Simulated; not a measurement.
## Geometry relaxation of TaAl₃ (part 2 of 2)

The same run, continued: TaAl₃ (4 atoms in the cell); DFT r2SCAN, scalar-relativistic, plane waves, PAW, no spin polarisation; cutoff 500 eV, 16×16×16 k-mesh, Gaussian smearing of 0.1 eV. The structure derives from an entry of the Crystallography Open Database.

Geometry of the input (Å; fractional positions):
```
-1.9206  1.9206  4.2701
1.9206  -1.9206  4.2701
1.9206  1.9206  -4.2701
Ta 0.5000  0.5000  0.0000
Al 0.0000  0.0000  0.0000
Al 0.7500  0.2500  0.5000
Al 0.2500  0.7500  0.5000
```

```
basis re-selected at this cell: Δ(F+E_penalty+E_count) = +5.858e-5 eV, ΔP = -0.000 GPa vs the last step (what re-selecting the basis moved, of the pressure what is left beyond the Pulay correction that the steps carried, after the strain that the cell walked since its last selection, with what the two solves' SCF thresholds leave and, on support functions, any second-order correction that the steps lacked; it is no measure of the basis error at this ecutwfc). This SCF's stress stands 3.27e-2 GPa from its target on what of the cell is left free (relax.cell.stress_tol is 5.00e-2 GPa) and its largest allowed force component is 1.56e-17 eV/Å (relax.f_tol is 5.00e-3 eV/Å): within both
SCF converged after 3 iterations
Free energy (F): -11567.029305 eV
Harris-Foulkes:  -11567.029305 eV  (|F-HF|=1.82e-12)
Internal energy: -11567.026232 eV  (E = F + TS)
E sigma→0 (E₀):  -11567.027768 eV
Entropy (-TS):   -0.003074 eV (-0.768 meV/atom)
Fermi energy:    11.854914 eV
--- Per-component energies (eV) ---
  E_band       = -149.544344
  E_kinetic    = 441.371333
  E_local      = -956.855449  (includes V_loc(G=0)·N_el)
  E_nonlocal   = 44.820178
  E_hartree    = 378.446373
  E_xc         = -316.881897
  E_vxc        = -318.621825  (∫ρ·V_xc dr)
  E_paw        = -9843.446354  (= ΣΔE_a)
  E_vpaw       = -132.116555  (= ΣTr[D̂ρ^β])
  E_aug_tail   = 0.000081  (compensation charges beyond the density's cutoff)
  E_vtau       = 14.964995  (kinetic-family band-sum trace: ∫τ·v_τ [+ j·A + Jᵃ·Aᵃ] dr)
  E_ewald      = -1313.543891
  E_core_change = -0.936604  (= ΣΔE_core)
  E_smearing   = -0.003074  (= −TS)
  E_closure    = 0.000000  (closes the sum)
  Σ components = -11567.029305   (vs F -11567.029305, Δ=0.00e0)
--- Forces (eV/Å), atoms counted from 1 ---
  atom   1  Ta     0.00000000     0.00000000    -0.00000000
  atom   2  Al    -0.00000000     0.00000000     0.00000000
  atom   3  Al     0.00000000    -0.00000000     0.00000000
  atom   4  Al     0.00000000    -0.00000000     0.00000000
  max |Σ_I F_I| component: 4.86e-17 eV/Å
--- Stress (GPa, compression-positive) ---
       -0.032677       0.000000       0.000000
        0.000000      -0.032677      -0.000000
        0.000000       0.000000      -0.013891
  P = ⅓ Tr σ = -0.0264 GPa (-0.264 kbar)
--- Band table (eV; the first three rows and the last of 349) ---
  k-point 0: bands = ["-57.5645", "-23.5537", "-23.5537", "-23.3809", "0.2727", "7.7348", "8.6176", "8.9149", "9.4514", "9.4514", "11.9912", "13.1631", "13.1631", "13.8059", "14.0021"]
  k-point 1: bands = ["-57.5644", "-23.5558", "-23.5555", "-23.3806", "0.3669", "7.8202", "8.3967", "8.8714", "9.2062", "9.6809", "11.4404", "13.2980", "13.3822", "13.7357", "14.3552"]
  k-point 2: bands = ["-57.5642", "-23.5616", "-23.5605", "-23.3798", "0.6466", "8.0405", "8.0675", "8.6431", "8.7659", "10.0219", "10.4294", "13.5919", "13.6414", "13.6494", "15.2004"]
  k-point 348: bands = ["-57.5644", "-23.5542", "-23.5542", "-23.3873", "2.4966", "2.6913", "8.3459", "10.3366", "10.3366", "10.5124", "11.8104", "11.8104", "12.2110", "15.0111", "17.4769"]
--- Relaxed structure (3 steps of the walk, 2 accepted, 1 SCFs on fresh bases) ---
  F+E_penalty+E_count = -11567.02930530 eV   max|allowed force component| = 1.561e-17 eV/Å   (the final SCF, on the basis selected at the relaxed cell)
  cell:  # Å, volume = 62.5703 Å³
    - [-1.9180189297672419, 1.9180189297672419, 4.252088761552073]
    - [1.9180189297672419, -1.9180189297672419, 4.252088761552073]
    - [1.9180189297672419, 1.9180189297672419, -4.252088761552073]
  atoms:
    - { symbol: Ta, position: [0.5, 0.5, -1.35637835202129e-36] }
    - { symbol: Al, position: [-1.5668361647948848e-36, 1.008547671902509e-71, -1.5668361647948848e-36] }
    - { symbol: Al, position: [0.75, 0.25000000000000006, 0.5] }
    - { symbol: Al, position: [0.25000000000000006, 0.75, 0.5] }
```

**Trajectory as extended XYZ (Å, eV, eV/Å), 4 frames, from step=1 to step=4**
```
4
Lattice="-1.9206 1.9206 4.2701 1.9206 -1.9206 4.2701 1.9206 1.9206 -4.2701" Properties=species:S:1:pos:R:3:forces:R:3 step=1 energy=-11567.02768 pressure_GPa=-0.99
Ta    0.0000    0.0000    4.2701    0.0000   0.0000   0.0000
Al    0.0000    0.0000    0.0000    0.0000   0.0000   0.0000
Al    0.0000    1.9206    2.1351    0.0000   0.0000   0.0000
Al    1.9206    0.0000    2.1351    0.0000   0.0000   0.0000
4
Lattice="-1.9166 1.9166 4.2285 1.9166 -1.9166 4.2285 1.9166 1.9166 -4.2285" Properties=species:S:1:pos:R:3:forces:R:3 step=2 energy=-11567.02736 pressure_GPa=0.99 accepted=F
Ta    0.0000    0.0000    4.2285    0.0000   0.0000   0.0000
Al    0.0000    0.0000    0.0000    0.0000   0.0000   0.0000
Al    0.0000    1.9166    2.1143    0.0000   0.0000   0.0000
Al    1.9166    0.0000    2.1143    0.0000   0.0000   0.0000
4
Lattice="-1.9180 1.9180 4.2521 1.9180 -1.9180 4.2521 1.9180 1.9180 -4.2521" Properties=species:S:1:pos:R:3:forces:R:3 step=3 energy=-11567.02936 pressure_GPa=-0.03
Ta    0.0000    0.0000    4.2521    0.0000   0.0000   0.0000
Al    0.0000    0.0000    0.0000    0.0000   0.0000   0.0000
Al    0.0000    1.9180    2.1260    0.0000   0.0000   0.0000
Al    1.9180    0.0000    2.1260    0.0000   0.0000   0.0000
4
Lattice="-1.9180 1.9180 4.2521 1.9180 -1.9180 4.2521 1.9180 1.9180 -4.2521" Properties=species:S:1:pos:R:3:forces:R:3 step=4 energy=-11567.02931 pressure_GPa=-0.03
Ta    0.0000    0.0000    4.2521    0.0000   0.0000   0.0000
Al    0.0000    0.0000    0.0000    0.0000   0.0000   0.0000
Al    0.0000    1.9180    2.1260    0.0000   0.0000   0.0000
Al    1.9180    0.0000    2.1260    0.0000   0.0000   0.0000
```

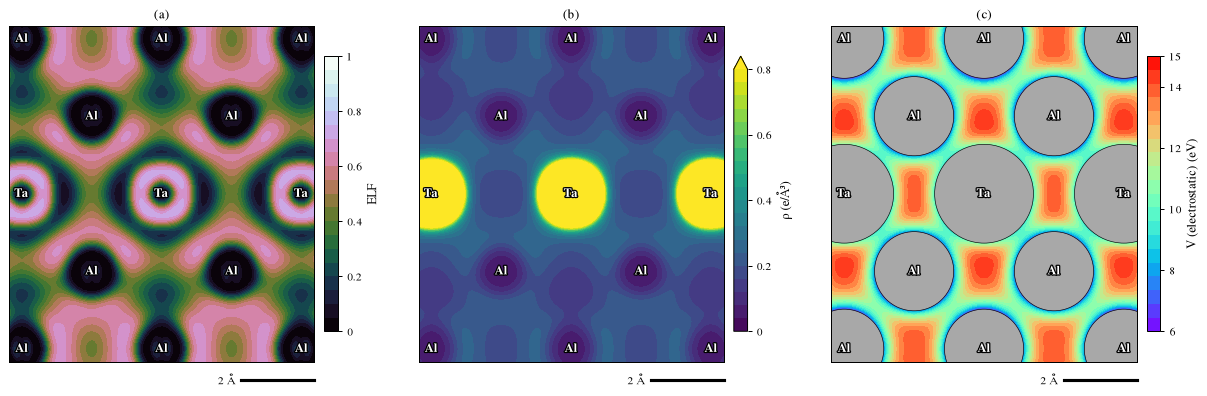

*(a) electron localisation function; (b) valence pseudo-density; (c) electrostatic potential (local pseudopotential plus Hartree) felt by an electron on the (010) plane of the conventional cell. Grey discs, where drawn, cover atomic cores.*

The section cuts through Ta and Al sites. Ta–Al (2.86 Å): the density is about 0.27 e/Å³ at the midpoint; the ELF is about 0.40 at the midpoint, as expected for metallic bonding. Al–Al (2.86 Å): ρ is about 0.21 e/Å³ halfway; the ELF is about 0.55 at the midpoint, which marks nearly free electrons, as in a simple metal. Away from the nuclei the density in this plane falls to 0.13 e/Å³ at its lowest. The strong features right at Ta lie inside the PAW spheres (semicore, d or f shells) and say nothing about bonding. Outside the cores the potential energy rises away from the atoms and is highest about 1.9 Å from the nearest atoms; outside the discs it spans about 8 eV, and its zero is arbitrary. The fields are those of the smooth PAW valence density.

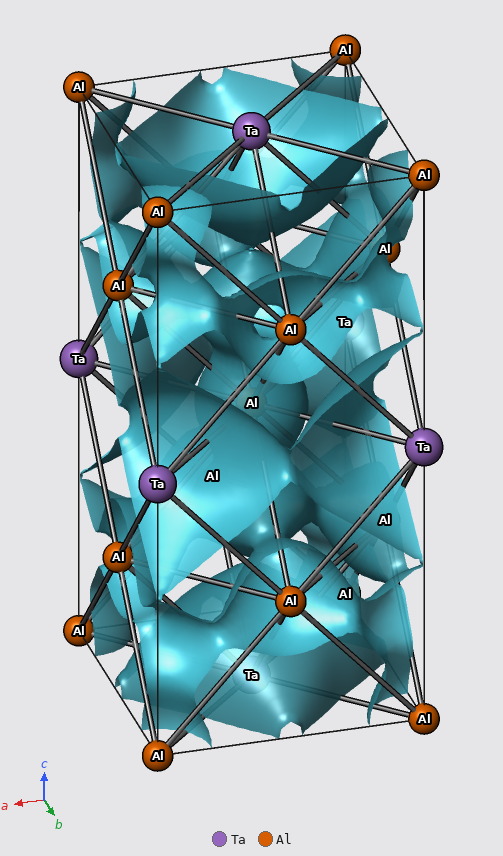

*Isosurface of the electron localisation function at 0.45 (cyan), seen at an oblique angle. Only the valence region is drawn (cores and ρ < 0.01 e/Å³ removed). Sticks mark near contacts. The outline is the cell set on symmetry axes.*

The ELF exceeds this value in one network that runs through the whole crystal, counted in one cell of 8 atoms. Al–Al (2.71 Å): the ELF peaks at about 0.65 between the atoms.

**Results in brief**

```csv
quantity,value
outcome,converged
space group (tolerance 0.01 Å),I4/mmm (139)
electrons treated,22
free energy,−11567.0293 eV
Fermi energy,11.855 eV
gap on the k-point mesh,none (metallic)
pressure,−0.03 GPa
final volume,62.57 Å³
largest force (length of the vector) at the end,under 0.001 eV/Å
final cell,"a = 5.044 Å, b = 5.044 Å, c = 5.044 Å, α = 135.30°, β = 135.30°, γ = 65.07°"
wall time,85 s (CPU time 2.8 min)
peak memory,0.95 GiB
```

**Notes**

Spin–orbit coupling is left out, which matters for Ta.
